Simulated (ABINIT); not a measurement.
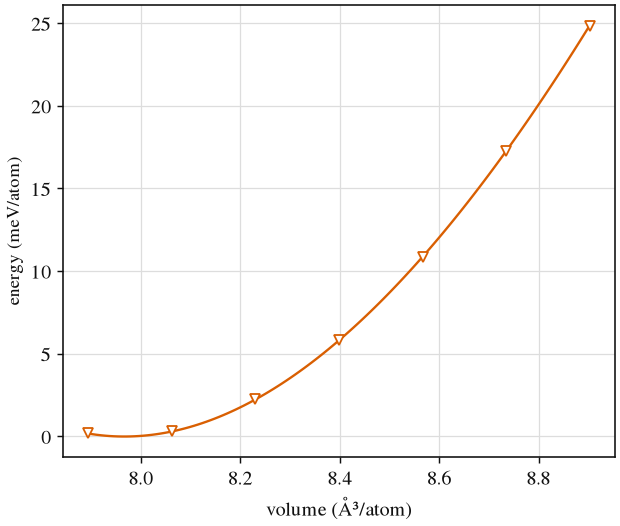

Plotted: energy against volume.

Method: plane-wave DFT, no spin polarisation; energies at scaled volumes of the given cell, shape and fractions fixed, counted from the fit's minimum, third-order Birch-Murnaghan fit (ABINIT 10.8.3). Level: r2SCAN.

**For which of these solids was it computed?**
A. Li₂O, Fm-3m (No. 225)
B. HfO₂, Fm-3m (No. 225)
C. Rh, Fm-3m (No. 225)

A, Li₂O: energy from 0.18 meV/atom to 24.85 meV/atom, V0 7.967 Å³/atom, B0 86.8 GPa. The others give: HfO₂, energy from 0 meV/atom to 120 meV/atom, V0 10.5 Å³/atom, B0 285 GPa; Rh, energy from 0.00 meV/atom to 48.99 meV/atom, V0 13.67 Å³/atom, B0 285 GPa.

For HfO₂, limits of the calculation: coarse k mesh; the fit and the printed pressures may not fully agree, or the minimum may lie near the end of the range; meta gga on norm conserving file of another functional; pressures at fixed basis lie under the slope of the energies.

For Li₂O, limits of the calculation: paw spheres overlap; pressures at fixed basis lie under the slope of the energies.

For Rh, limits of the calculation: coarse k mesh; meta gga on norm conserving file of another functional; pressures at fixed basis lie under the slope of the energies.

Cost: 3 timed runs behind this (r2SCAN equation of state) took 77 s to 7.5 min of wall time each, on 4 MPI ranks of Arm Neoverse N1 or Arm Neoverse V2. Launch command: `mpirun --bind-to none -np 4 abinit run.abi > log 2>&1`. The hosts were shared, so the times are rough.
